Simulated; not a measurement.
**Single-point calculation, with input and output: Zr15MoO32 (part 3 of 3)**

Continued. System: Zr15MoO32 (defect cell, 48 atoms in the cell). Method: DFT PBE, scalar-relativistic, plane waves, PAW, spin-polarised; cutoff 420 eV, 2×2×2 k-mesh, Gaussian smearing of 0.05 eV, collinear spins. The structure derives from an entry of the Crystallography Open Database.

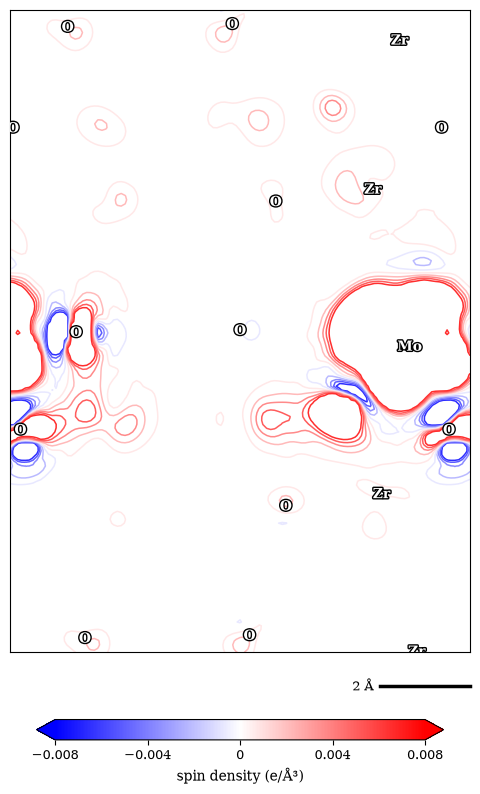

**Figure 1.** Magnetisation density (up minus down) on the (110) plane of the calculation cell. Atoms in the plane: Mo, Zr and O. The spin density sits on Mo: +1.0 μB in one cell of 48 atoms: a single local moment. The cell of the calculation (48 atoms) carries 2.0 μB net. In a PAW calculation such maps are meaningful between the atoms, not at the nuclei.

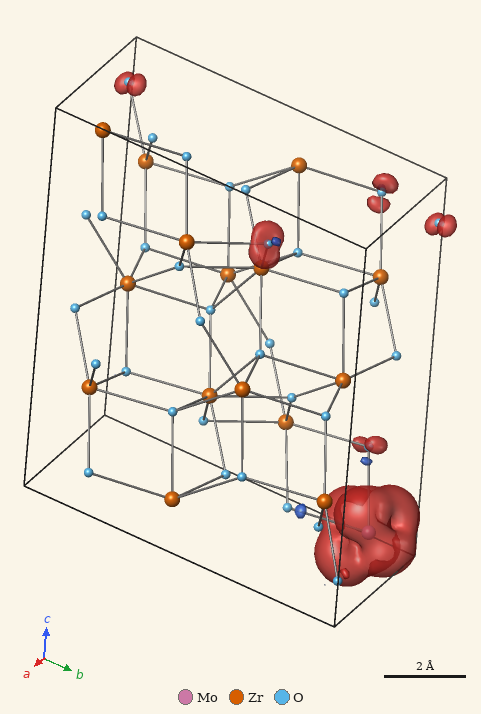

**Figure 2.** Isosurfaces of the spin density at +0.04 (red) and −0.04 e/Å³ (blue), seen slightly off an axis. Sticks mark near contacts. The outline is the calculation cell. The spin density sits on Mo: +1.0 μB in one cell of 48 atoms: a single local moment. The cell of the calculation (48 atoms) carries 2.0 μB net.

Run time: the run behind this (48 atoms in its input) took 5.7 min (wall time) on 4 threads of Arm Neoverse N1, with a peak memory of 3.8 GiB. Command: `dft run input.yaml --threads 4 --pin off --max-ram 10240MiB --backend cpu --events-out ev --progress --plain --runs-dir out`. The host was shared, and the program was a development build.
